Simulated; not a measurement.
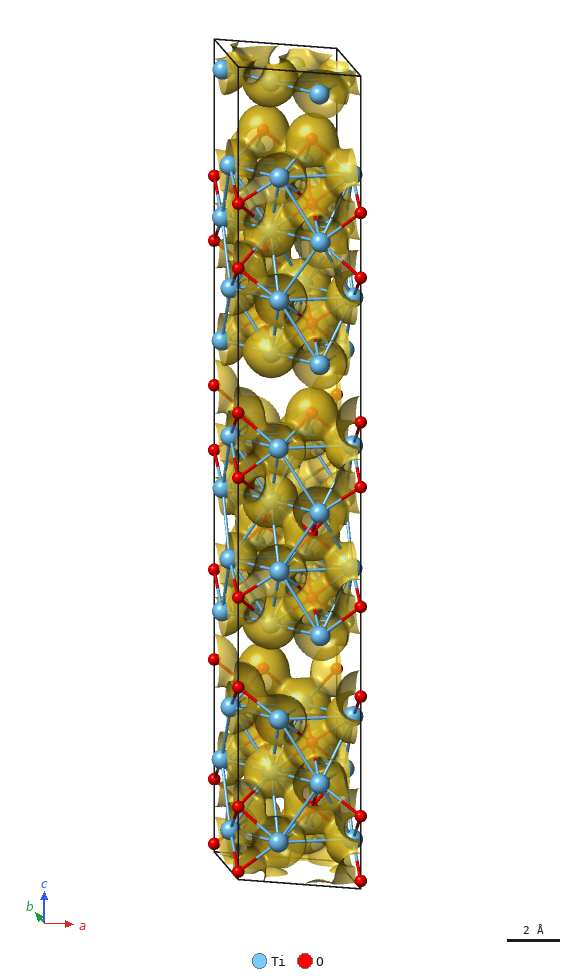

Ti3O2. Isosurface of the valence electron density at 0.3 e/Å³ (yellow), seen slightly off an axis. Sticks mark near contacts.

Space group R3; a cell that goes back to a database of computed crystals (as listed there, or changed since), not necessarily the ambient phase; not relaxed (largest force 1.6 eV/Å); computed pressure about −6 GPa in this cell; computed without spin polarisation.

All numbers below come from DFT PBEsol, scalar-relativistic, plane waves, PAW.

Core electrons are frozen (PAW), and the valence fields are smoothed inside the atomic spheres.

Q: How is the density connected at this value?

A: At this value the density is joined into sheets; it holds about 85 % of the electrons treated as valence (semicore included). It bridges the sampled Ti–O (2.06 Å) and Ti–O (2.11 Å) contacts, where the density stays above the isovalue. It is pinched off along the sampled Ti–Ti (2.89 Å) and Ti–Ti (2.94 Å) contacts. On the grid the lowest density along these lines, outside the cores, is 0.52 e/Å³ (Ti–O, 2.06 Å), 0.2 e/Å³ (Ti–Ti, 2.89 Å), 0.45 e/Å³ (Ti–O, 2.11 Å) and 0.2 e/Å³ (Ti–Ti, 2.94 Å).

Q: Does the calculation give a band gap?

A: It has no gap at the Fermi level in this calculation; for some compounds with open d or f shells that is a failure of the functional, or of the magnetic order tried, and not a property.

The PBEsol single point behind this (20 atoms in its input) needed 5.6 min on 2 threads of Arm Neoverse V2, with a peak memory of 2.9 GiB. The command was `dft run input.yaml --threads 2 --pin off --max-ram 5120MiB --backend cpu --events-out ev --progress --plain --runs-dir out`. The host was shared, and the program was a development build.
